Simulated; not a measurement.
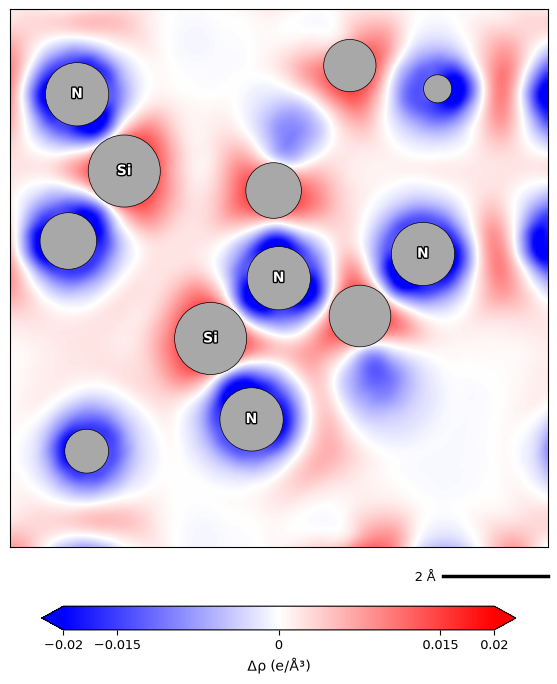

Si$_{3}$N$_{4}$. Difference of the valence pseudo-densities of two functionals at the same geometry, on the (111) plane of the calculation cell: PBE less r2SCAN.

Both computed with an electronic-structure code (plane waves, PAW), on the same k-point mesh. Grey discs cover the atomic cores.

```xyz
28
Lattice="7.7910 0.0000 0.0000 -3.8955 6.7472 0.0000 0.0000 0.0000 5.6492" Properties=species:S:1:pos:R:3 pbc="T T T"
Si   -1.3525    3.4547    3.8530
Si    1.5799    3.8486    3.8530
Si   -0.2275    6.1912    3.8530
Si    3.6681    0.5560    1.0284
Si    2.5431    3.2925    1.0284
Si    5.4754    2.8986    1.0284
Si    1.3228    1.1299    2.6795
Si    6.1512    0.5805    2.6795
Si    4.2127    5.0367    2.6795
Si    0.3171    1.7105    5.5041
Si   -2.5728    5.6173    5.5041
Si    2.2556    6.1667    5.5041
N     0.0000    0.0000    2.6837
N     0.0000    0.0000    5.5083
N     0.0000    4.4982    3.5322
N     3.8955    2.2490    0.7076
N     2.7314    4.1162    2.5694
N     2.8605    0.3074    2.5694
N     6.0945    2.3236    2.5694
N     2.1990    4.4236    5.3940
N    -1.1641    2.6310    5.3940
N    -1.0350    6.4398    5.3940
N     1.2140    2.1505    4.0717
N     1.4262    6.7233    4.0717
N    -2.6401    4.6206    4.0717
N     1.2554    2.1266    1.2471
N     5.1094    4.5967    1.2471
N     5.3216    0.0240    1.2471
```

Question: What does the difference map show?

Answer: Against r2SCAN, PBE gives less density around N (−0.014 e/Å³ on average at 0.8 Å from the nucleus) and a change of −0.012 e/Å³ at the midpoint of Si–N.

Time and hardware: of two timed runs behind this (inputs of 28 atoms), the shorter took 2.5 min of wall time and the longer 4.2 min, on one thread of Arm Neoverse V1. Launch command: `dft run input.yaml --threads 1 --pin off --max-ram 2560MiB --backend cpu --events-out ev --progress --plain --runs-dir out`. The hosts were shared, so the times are rough. The program was a development build.
